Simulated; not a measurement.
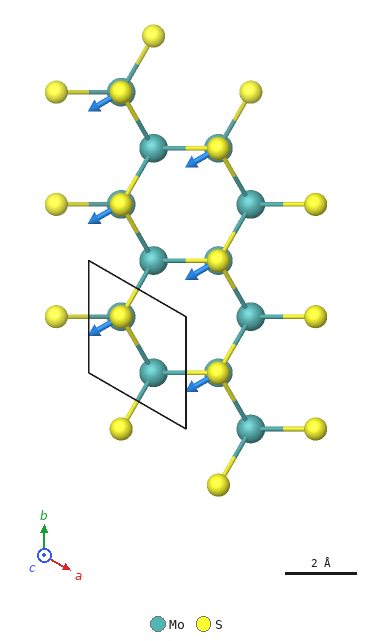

Energy scan for solid MoS2 (P6_3/mmc), in which Mo1 (one in each cell of 6 atoms) is moved towards the nearest copy of atom 1 (Mo) at 3.186 Å, all else fixed. The picture shows the reference cell. The blue arrows give the direction of positive displacement. A ball-and-stick model of the cell of the calculation, repeated 2 × 3 × 1 with one cell outlined, seen along the c axis.

All numbers below come from an electronic-structure code, DFT PBE, scalar-relativistic, plane waves, PAW. (plane-wave cutoff 420 eV; k-point mesh 12 × 12 × 2; occupations gaussian; smearing width 0.05 eV; no spin polarisation). Energies (free energies at the smearing named) are counted from the relaxed crystal.

The input:
```yaml
crystal:
  lattice:
    - [3.1855822578, 0.0, 0.0]
    - [-1.5927911289, 2.7587951611, 0.0]
    - [0.0, 0.0, 14.5104515858]
  atoms:
    - { symbol: Mo, position: [0.3333333333, 0.6666666667, 0.25] }
    - { symbol: Mo, position: [0.6666666667, 0.3333333333, 0.75] }
    - { symbol: S, position: [0.3333333333, 0.6666666667, 0.6423151295] }
    - { symbol: S, position: [0.6666666667, 0.3333333333, 0.1423151295] }
    - { symbol: S, position: [0.3333333333, 0.6666666667, 0.8576848705] }
    - { symbol: S, position: [0.6666666667, 0.3333333333, 0.3576848705] }
basis:
  ecutwfc: 420
kpoints:
  mp_grid: { grid: [12, 12, 2] }
hamiltonian:
  xc: pbe
scf:
  occupations: { method: gaussian, width: 0.05 }
output:
  forces: true
  stress: true
  eigenvalues: true
```

Command:
```bash
dft run input.yaml --threads 1 --pin off --max-ram 2560MiB --backend cpu --events-out ev --progress --plain --runs-dir out
```

What energies does the calculation give (the displacement: −0.100, −0.050, 0.000, 0.025, 0.075 Å)?

Answer.
```tsv
displacement (Å)	ΔE (meV/cell)
−0.100	97.9
−0.050	24.5
0.000	0.0
0.025	6.1
0.075	55.1
```

The lowest computed point lies at the displacement 0.00 Å (0.0 meV/cell). At the ends of the scan the energy is 97.9 meV/cell (−0.10 Å) and 55.1 meV/cell (0.075 Å). A fit over the points gives a curvature at zero of about 20 eV/Å². At the highest point the shortest interatomic distance is 2.35 Å, against 2.41 Å in the reference. The distortion takes the space group from P6_3/mmc to Pm.

The computed profile:

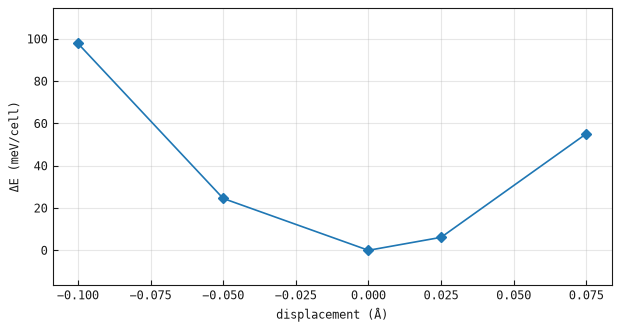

Limits of the set-up: without a dispersion correction the spacing of layers or molecules that only dispersion holds together is unreliable.

Timing: 5 of the runs behind this (PBE single point; inputs of 6 atoms) took 19 to 90 s of wall time each (median 85 s), on one thread of Intel Xeon at 2.5 GHz (Skylake/Cascade Lake). The hosts were shared, so the times are rough. The program was a development build.
